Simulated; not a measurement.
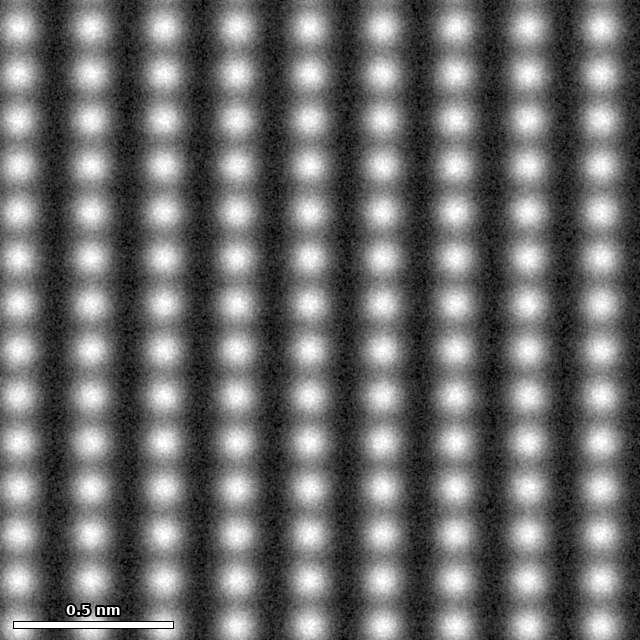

iDPC-like image of Ti. Simulated as the projected potential of neutral atoms (B = 0.3 Å²) blurred by a 0.63 Å probe, the thin-sample limit of integrated differential phase contrast. The display is stretched by a gamma of 0.65; percentages refer to the linear signal. Shot noise was added.

Measure the repeat of the pattern.

The pattern repeats on a rectangular net of 1.5 × 2.3 Å.

What is the plane group of the image?

p2mm: mirror lines in two perpendicular directions, with twofold points where they cross.

How many columns does the smallest repeating cell hold, and how many levels of brightness?

1 column in the primitive cell of 3.3 Å², all of one brightness.

The crystal is Ti (P6_3/mmc, No. 194) seen along [210]. Atomic positions: the geometry relaxed with DFT PBEsol, scalar-relativistic, plane waves, PAW.

Run time: the PBEsol cell relaxation behind this (2 atoms in its input) took 27 s on one thread (processor not recorded). The program was a development build.
